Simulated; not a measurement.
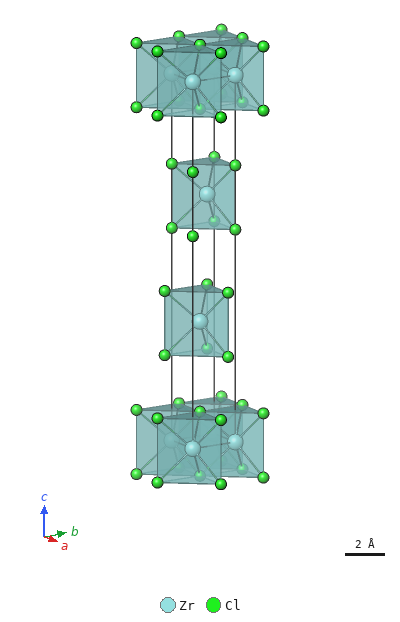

The input geometry (polyhedral view of the cell 3 times as large as that of the calculation, set on its symmetry axes, seen slightly off an axis; polyhedra are completed across the faces of the cell).

## Geometry relaxation of ZrCl2 (part 1 of 2)

- system: ZrCl2 (3 atoms in the cell)
- method: DFT, r2SCAN, dispersion d3bjatm, plane waves, PAW, no spin polarisation

The structure derives from an entry of the Crystallography Open Database.

## The program's output
```
basis.fft_grid_basis auto: the FFT boxes are laid along the combinations [[1, 0, -1], [0, 1, -1], [0, 0, 1]] of the cell's own vectors, 3.382, 3.382 and 6.749 Å long. The dense box has 25×25×50 points. Along the cell's own vectors, as sized, it would have 50×50×50, 4.00 times as many. Of the 6 symmetry operations that the crystal satisfies within crystal.symmetry.tolerance (time reversal apart; of a slab, those that keep its plane) the dense box along the cell's own vectors carries 6, and the one as laid loses 4 of those. basis.fft_grid_basis: typed keeps the cell's own vectors: state it where this run's energies or levels are differenced outside the engine with another run's, or held beside a run that keeps those vectors.
Zr: output.efg is read without spin–orbit coupling, which moves field gradients at and beside such atoms by some per cent and up to a factor of two; PAW files take it under magnetization.noncollinear and magnetization.spin_orbit
Engine: dft, x86_64-unknown-linux-gnu
Pseudopotentials: kind: paw
Pseudopotential: Zr, paw, valence charge 12, recommended cutoff 500 eV (meta_gga), Zr.paw
Pseudopotential: Cl, paw, valence charge 7, recommended cutoff 500 eV (meta_gga), Cl.paw
Functional definition: r2SCAN
  parameter k0 = 0.174
  parameter k1 = 0.065
  parameter a1 = 4.9479
  exchange = r2scan_x(k0 = k0, k1 = k1, a1 = a1)
  correlation = r2scan_c
Crystal: 3 atoms, lattice volume = 63.990 Å³
Basis set: ecut = 500 eV, 1637 PW (Γ), FFT grids on a1−a3, a2−a3, a3, exchange–correlation on 100×100×200 points (64 copies of the dense FFT grid, shifted against one another)
Bands: 17, of which v1, the nominal top of the filled ones, is band 13 counted from 1 (12 counted from 0)
Symmetry: 6 space group operations
Space group: R3m (ITA 160), of the structure as read, at distance tolerance 4.0e-5 Å
k-points: 85 of 729 (time reversal used)
Non-local potential: Zr, projectors of the file, l = 0: 3, l = 1: 2, l = 2: 2, l = 3: 2
Non-local potential: Cl, projectors of the file, l = 0: 2, l = 1: 2, l = 2: 2
PAW form: soft (Blöchl's): semilocal exchange-correlation on the pseudo side does not see the compensation charge
PAW frozen core: Zr, regenerated for the run's functional (the file was generated under x = pbe(κ = 0.804, μ = 0.2195149727645171), c = pbe(β = 0.06672455060314922))
PAW frozen core: Cl, regenerated for the run's functional (the file was generated under x = pbe(κ = 0.804, μ = 0.2195149727645171), c = pbe(β = 0.06672455060314922))
PAW one-centre angular grid: Zr, 590 points (default); XC on 160 Gauss nodes
PAW one-centre angular grid: Cl, 302 points (default); XC on 160 Gauss nodes
Initial density: superposition of atomic densities (neutral atoms: chi_scale 0, normalization atom), corrected by the library's trained network
Initial wavefunctions: pseudopotential atomic-orbital guess
Functional: x = r2scan, c = r2scan; τ floored in thin density (d = 2e-4 eV/Å³)
SCF iter   1: F=—  HF=-6368.249488 eV  |F-HF|=—  |Δ(HF+E_count)|=         —  Δρ=6.62e-3  dr2=1.53e-2  dr2_τ=2.84e-2  ethr=1.77e-3  ⟨swp⟩=6.1  Hψ=8097  notcnv=0
preconditioner: auto → none  [insulator: Δε(μ)=1.019 eV  Ē_g=10.883 eV  σ=0.020 eV  W_gap=1.00  n_scr=16 (ndim 8)  ℏωp=19.7 eV  f_vac=0.040  D(μ)=0.00/eV (n_scr^D=0)  ε∞_Penn≈4.3]
SCF iter   2: F=—  HF=-6368.335877 eV  |F-HF|=—  |Δ(HF+E_count)|=   8.64e-2  Δρ=3.61e-3  dr2=3.47e-3  dr2_τ=4.24e-4  ethr=5.90e-5  ⟨swp⟩=2.7  Hψ=3727  notcnv=0
SCF iter   3: F=—  HF=-6368.338101 eV  |F-HF|=—  |Δ(HF+E_count)|=   2.22e-3  Δρ=8.66e-4  dr2=3.40e-4  dr2_τ=6.04e-5  ethr=1.33e-5  ⟨swp⟩=3.0  Hψ=2805  notcnv=0
SCF iter   4: F=—  HF=-6368.338252 eV  |F-HF|=—  |Δ(HF+E_count)|=   1.51e-4  Δρ=4.15e-4  dr2=3.46e-4  dr2_τ=2.23e-5  ethr=1.31e-6  ⟨swp⟩=2.0  Hψ=2181  notcnv=0
SCF iter   5: F=—  HF=-6368.338178 eV  |F-HF|=—  |Δ(HF+E_count)|=   7.39e-5  Δρ=1.01e-4  dr2=1.53e-5  dr2_τ=4.04e-7  ethr=1.31e-6  ⟨swp⟩=2.0  Hψ=2038  notcnv=0
SCF iter   6: F=—  HF=-6368.338173 eV  |F-HF|=—  |Δ(HF+E_count)|=   5.01e-6  Δρ=4.11e-5  dr2=6.94e-7  dr2_τ=5.56e-8  ethr=5.89e-8  ⟨swp⟩=2.0  Hψ=2001  notcnv=0
SCF iter   7: F=-6368.338173 eV  HF=-6368.338173 eV  |F-HF|=3.08e-8  |Δ(HF+E_count)|=   2.07e-7  Δρ=1.17e-5  dr2=9.75e-8  dr2_τ=1.01e-8  ethr=3.85e-10  ⟨swp⟩=5.0  Hψ=5681  notcnv=0
SCF 1 converged in 7 iterations: F = -6368.338173 eV  dr2 = 9.75e-8
  greatest PAW one-centre occupation: 0.989 electrons in one spin orbital (limit 2), on the Zr atom at site 0 (counted from 0), in its partial waves of l = 1
relax step   1: F+E_penalty+E_count = -6368.33817304 eV  Δ(F+E_penalty+E_count) = +0.000e0 eV  max|allowed force component| = 2.000e-1 eV/Å  Δτ_max = 0.0000 Å  P = +1.296 GPa  Ω = 63.990 Å³  (7 SCF iters, dr2 threshold 1.00e-7 eV, accepted)
Crystal: 3 atoms, lattice volume = 64.973 Å³
Basis set: ecut = 500 eV, 1673 PW (Γ), FFT grids on a1−a3, a2−a3, a3, exchange–correlation on 100×100×200 points (64 copies of the dense FFT grid, shifted against one another)
Initial density: handed on by an earlier stage of this run
Initial wavefunctions: those handed on with the density
iter 1 solved again at ethr=4.68e-5 eV; its pass at ethr=3.10e-3 eV (dr2=1.22e-2 eV) is discarded
SCF iter   1: F=—  HF=-6368.336688 eV  |F-HF|=—  |Δ(HF+E_count)|=         —  Δρ=2.11e-3  dr2=1.19e-2  dr2_τ=1.01e-2  ethr=4.68e-5  ⟨swp⟩=1.5  Hψ=8688  notcnv=0
automatic band count: iteration 1 solves 16 bands in place of 17: the levels show a gap, and the empty bands left out lie too high to hold charge; the band table lists the bands solved (type scf.n_extra_bands for more)
preconditioner: auto → none  [insulator: Δε(μ)=1.022 eV  Ē_g=10.549 eV  σ=0.020 eV  W_gap=1.00  n_scr=16 (ndim 8)  ℏωp=19.5 eV  f_vac=0.039  D(μ)=0.00/eV (n_scr^D=0)  ε∞_Penn≈4.4]
SCF iter   2: F=—  HF=-6368.343201 eV  |F-HF|=—  |Δ(HF+E_count)|=   6.51e-3  Δρ=2.16e-3  dr2=1.11e-2  dr2_τ=7.52e-4  ethr=4.59e-5  ⟨swp⟩=3.3  Hψ=2489  notcnv=0
SCF iter   3: F=—  HF=-6368.340645 eV  |F-HF|=—  |Δ(HF+E_count)|=   2.56e-3  Δρ=4.18e-4  dr2=8.05e-5  dr2_τ=4.33e-6  ethr=4.25e-5  ⟨swp⟩=2.1  Hψ=2479  notcnv=0
SCF iter   4: F=—  HF=-6368.340655 eV  |F-HF|=—  |Δ(HF+E_count)|=   1.03e-5  Δρ=1.25e-4  dr2=1.33e-5  dr2_τ=1.84e-6  ethr=3.10e-7  ⟨swp⟩=2.0  Hψ=2229  notcnv=0
SCF iter   5: F=—  HF=-6368.340654 eV  |F-HF|=—  |Δ(HF+E_count)|=   1.16e-6  Δρ=4.48e-5  dr2=1.51e-6  dr2_τ=5.29e-8  ethr=5.13e-8  ⟨swp⟩=2.3  Hψ=1953  notcnv=0
SCF iter   6: F=-6368.340654 eV  HF=-6368.340654 eV  |F-HF|=4.13e-8  |Δ(HF+E_count)|=   1.47e-7  Δρ=9.15e-6  dr2=7.20e-8  dr2_τ=7.55e-9  ethr=1.15e-9  ⟨swp⟩=5.0  Hψ=5474  notcnv=0
SCF 2 converged in 6 iterations: F = -6368.340654 eV  dr2 = 7.20e-8
relax step   2: F+E_penalty+E_count = -6368.34065444 eV  Δ(F+E_penalty+E_count) = -2.481e-3 eV  max|allowed force component| = 1.019e-1 eV/Å  Δτ_max = 0.0151 Å  P = -0.678 GPa  Ω = 64.973 Å³  energy of the carried Pulay correction = -2.274e-4 eV  (6 SCF iters, dr2 threshold 3.00e-7 eV, accepted)
Crystal: 3 atoms, lattice volume = 64.701 Å³
Basis set: ecut = 500 eV, 1661 PW (Γ), FFT grids on a1−a3, a2−a3, a3, exchange–correlation on 100×100×200 points (64 copies of the dense FFT grid, shifted against one another)
iter 1 solved again at ethr=3.94e-6 eV; its pass at ethr=3.10e-3 eV (dr2=1.02e-3 eV) is discarded
SCF iter   1: F=—  HF=-6368.341079 eV  |F-HF|=—  |Δ(HF+E_count)|=         —  Δρ=6.87e-4  dr2=9.03e-4  dr2_τ=2.00e-3  ethr=3.94e-6  ⟨swp⟩=2.1  Hψ=9086  notcnv=0
automatic band count: iteration 1 solves 16 bands in place of 17: the levels show a gap, and the empty bands left out lie too high to hold charge; the band table lists the bands solved (type scf.n_extra_bands for more)
preconditioner: auto → none  [insulator: Δε(μ)=1.035 eV  Ē_g=10.514 eV  σ=0.020 eV  W_gap=1.00  n_scr=16 (ndim 8)  ℏωp=19.6 eV  f_vac=0.041  D(μ)=0.00/eV (n_scr^D=0)  ε∞_Penn≈4.5]
SCF iter   2: F=—  HF=-6368.342276 eV  |F-HF|=—  |Δ(HF+E_count)|=   1.20e-3  Δρ=5.75e-4  dr2=7.11e-4  dr2_τ=5.43e-5  ethr=3.47e-6  ⟨swp⟩=2.0  Hψ=2589  notcnv=0
SCF iter   3: F=—  HF=-6368.342114 eV  |F-HF|=—  |Δ(HF+E_count)|=   1.62e-4  Δρ=1.68e-4  dr2=1.18e-5  dr2_τ=7.56e-7  ethr=2.73e-6  ⟨swp⟩=2.0  Hψ=1945  notcnv=0
SCF iter   4: F=—  HF=-6368.342116 eV  |F-HF|=—  |Δ(HF+E_count)|=   2.52e-6  Δρ=5.58e-5  dr2=1.28e-6  dr2_τ=1.90e-7  ethr=4.53e-8  ⟨swp⟩=2.0  Hψ=2123  notcnv=0
SCF iter   5: F=-6368.342117 eV  HF=-6368.342117 eV  |F-HF|=6.61e-8  |Δ(HF+E_count)|=   8.16e-7  Δρ=1.66e-5  dr2=9.50e-8  dr2_τ=7.65e-9  ethr=1.15e-9  ⟨swp⟩=4.9  Hψ=5330  notcnv=0
SCF 3 converged in 5 iterations: F = -6368.342117 eV  dr2 = 9.50e-8
relax step   3: F+E_penalty+E_count = -6368.34211723 eV  Δ(F+E_penalty+E_count) = -1.463e-3 eV  max|allowed force component| = 1.330e-2 eV/Å  Δτ_max = 0.0078 Å  P = +0.019 GPa  Ω = 64.701 Å³  energy of the carried Pulay correction = -1.649e-4 eV  (5 SCF iters, dr2 threshold 3.00e-7 eV, accepted)
Crystal: 3 atoms, lattice volume = 64.789 Å³
iter 1 solved again at ethr=5.95e-7 eV; its pass at ethr=3.10e-3 eV (dr2=1.55e-4 eV) is discarded
SCF iter   1: F=—  HF=-6368.342099 eV  |F-HF|=—  |Δ(HF+E_count)|=         —  Δρ=2.23e-4  dr2=1.46e-4  dr2_τ=1.30e-4  ethr=5.95e-7  ⟨swp⟩=2.0  Hψ=7859  notcnv=0
automatic band count: iteration 1 solves 16 bands in place of 17: the levels show a gap, and the empty bands left out lie too high to hold charge; the band table lists the bands solved (type scf.n_extra_bands for more)
preconditioner: auto → none  [insulator: Δε(μ)=1.033 eV  Ē_g=10.537 eV  σ=0.020 eV  W_gap=1.00  n_scr=16 (ndim 8)  ℏωp=19.6 eV  f_vac=0.042  D(μ)=0.00/eV (n_scr^D=0)  ε∞_Penn≈4.5]
SCF iter   2: F=—  HF=-6368.342164 eV  |F-HF|=—  |Δ(HF+E_count)|=   6.47e-5  Δρ=2.26e-4  dr2=1.28e-4  dr2_τ=5.66e-6  ethr=5.61e-7  ⟨swp⟩=2.0  Hψ=1969  notcnv=0
SCF iter   3: F=—  HF=-6368.342135 eV  |F-HF|=—  |Δ(HF+E_count)|=   2.83e-5  Δρ=4.95e-5  dr2=7.85e-7  dr2_τ=1.32e-7  ethr=4.91e-7  ⟨swp⟩=2.0  Hψ=1950  notcnv=0
SCF iter   4: F=—  HF=-6368.342136 eV  |F-HF|=—  |Δ(HF+E_count)|=   3.80e-7  Δρ=2.07e-5  dr2=1.12e-7  dr2_τ=9.57e-9  ethr=3.02e-9  ⟨swp⟩=2.0  Hψ=2236  notcnv=0
SCF iter   5: F=-6368.342136 eV  HF=-6368.342136 eV  |F-HF|=2.86e-9  |Δ(HF+E_count)|=   1.17e-7  Δρ=2.80e-6  dr2=5.82e-9  dr2_τ=6.42e-10  ethr=4.25e-11  ⟨swp⟩=3.0  Hψ=6025  notcnv=0
SCF 4 converged in 5 iterations: F = -6368.342136 eV  dr2 = 5.82e-9
relax step   4: F+E_penalty+E_count = -6368.34213576 eV  Δ(F+E_penalty+E_count) = -1.854e-5 eV  max|allowed force component| = 2.816e-3 eV/Å  Δτ_max = 0.0024 Å  P = +0.009 GPa  Ω = 64.789 Å³  energy of the carried Pulay correction = -1.850e-4 eV  (5 SCF iters, dr2 threshold 1.10e-8 eV, accepted)
Initial wavefunctions: pseudopotential atomic-orbital guess (no wavefunctions were taken with the density)
iter 1 solved again at ethr=3.73e-8 eV; its pass at ethr=3.10e-3 eV (dr2=9.71e-6 eV) is discarded
SCF iter   1: F=—  HF=-6368.342324 eV  |F-HF|=—  |Δ(HF+E_count)|=         —  Δρ=3.12e-5  dr2=4.73e-8  dr2_τ=3.68e-7  ethr=3.73e-8  ⟨swp⟩=3.1  Hψ=12607  notcnv=0
preconditioner: auto → none  [insulator: Δε(μ)=1.036 eV  Ē_g=10.736 eV  σ=0.020 eV  W_gap=1.00  n_scr=16 (ndim 8)  ℏωp=19.6 eV  f_vac=0.042  D(μ)=0.00/eV (n_scr^D=0)  ε∞_Penn≈4.3]
SCF iter   2: F=—  HF=-6368.342325 eV  |F-HF|=—  |Δ(HF+E_count)|=   1.18e-6  Δρ=1.59e-5  dr2=1.41e-8  dr2_τ=4.24e-8  ethr=1.82e-10  ⟨swp⟩=2.0  Hψ=2550  notcnv=0
SCF iter   3: F=—  HF=-6368.342325 eV  |F-HF|=—  |Δ(HF+E_count)|=   1.73e-7  Δρ=4.66e-6  dr2=2.07e-8  dr2_τ=3.79e-9  ethr=5.41e-11  ⟨swp⟩=2.0  Hψ=2415  notcnv=0
SCF iter   4: F=—  HF=-6368.342325 eV  |F-HF|=—  |Δ(HF+E_count)|=   6.30e-9  Δρ=4.23e-7  dr2=5.46e-11  dr2_τ=3.20e-11  ethr=5.41e-11  ⟨swp⟩=2.0  Hψ=2038  notcnv=0
SCF iter   5: F=-6368.342325 eV  HF=-6368.342325 eV  |F-HF|=8.19e-12  |Δ(HF+E_count)|=  6.91e-11  Δρ=1.96e-7  dr2=6.15e-12  dr2_τ=2.86e-12  ethr=1.00e-12  ⟨swp⟩=6.0  Hψ=6802  notcnv=0
SCF 5 converged in 5 iterations: F = -6368.342325 eV  dr2 = 6.15e-12
relax step   5: F+E_penalty+E_count = -6368.34232544 eV  Δ(F+E_penalty+E_count) = -1.897e-4 eV  max|allowed force component| = 2.843e-3 eV/Å  Δτ_max = 0.0000 Å  P = +0.010 GPa  Ω = 64.789 Å³  stress off target by 1.13e-2 GPa  SCF on the basis re-selected at this cell (its energy is not comparable with the rows above)  (5 SCF iters)
```

The run behind this (3 atoms in its input) took 45 s of wall time on one thread (processor not recorded). Command: `dft run input.yaml --threads 1 --pin off --max-ram 3072MiB --backend cpu --events-out ev --progress --plain --runs-dir out`. The program was a development build.
